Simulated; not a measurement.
Take the following structure.

```cif
data_structure
_symmetry_space_group_name_H-M 'P 1'
_symmetry_Int_Tables_number 1
_cell_length_a 3.1592
_cell_length_b 3.1592
_cell_length_c 5.4513
_cell_angle_alpha 90.000
_cell_angle_beta 90.000
_cell_angle_gamma 120.000
_cell_volume 47.12
loop_
_atom_site_label
_atom_site_type_symbol
_atom_site_fract_x
_atom_site_fract_y
_atom_site_fract_z
_atom_site_occupancy
Hf1 Hf 0.66667 0.33333 0.75000 1
Hf2 Hf 0.33333 0.66667 0.25000 1
N1 N 0.00000 0.00000 0.00000 1
N2 N 0.00000 0.00000 0.50000 1
```

Characterise the structure given above.

It has the composition HfN. The atoms follow space group P6_3/mmc (No. 194); the Bravais lattice is primitive hexagonal. This arrangement goes by the name anti-NiAs type. The cell has 4 atoms, namely 2 Hf, 2 N. With all contacts inside bonding distance counted, the coordination numbers are Hf 12 and N 6. Some metal-metal contacts may not be counted.

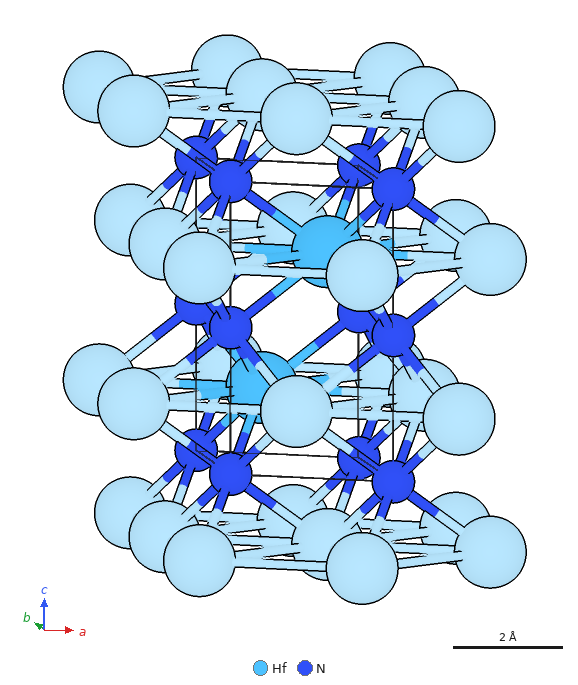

The figure gives a ball-and-stick picture of the atoms, viewed slightly off an axis. The wireframe shows the conventional unit cell. The first bonded neighbours in the surrounding cells are also shown, in fainter colours.

Starting structure: a structure listed in the Materials Project. The picture shows the end point of a geometry optimisation with DFT PBE, scalar-relativistic, plane waves, PAW.

Run time: the PBE cell relaxation behind this (4 atoms in its input) took 81 s of wall time on one thread of Arm Neoverse V1, with a peak memory of 0.49 GiB. The command was `dft run input.yaml --threads 1 --pin off --max-ram 2560MiB --backend cpu --events-out ev --progress --plain --runs-dir out`. The host was shared, and the program was a development build.
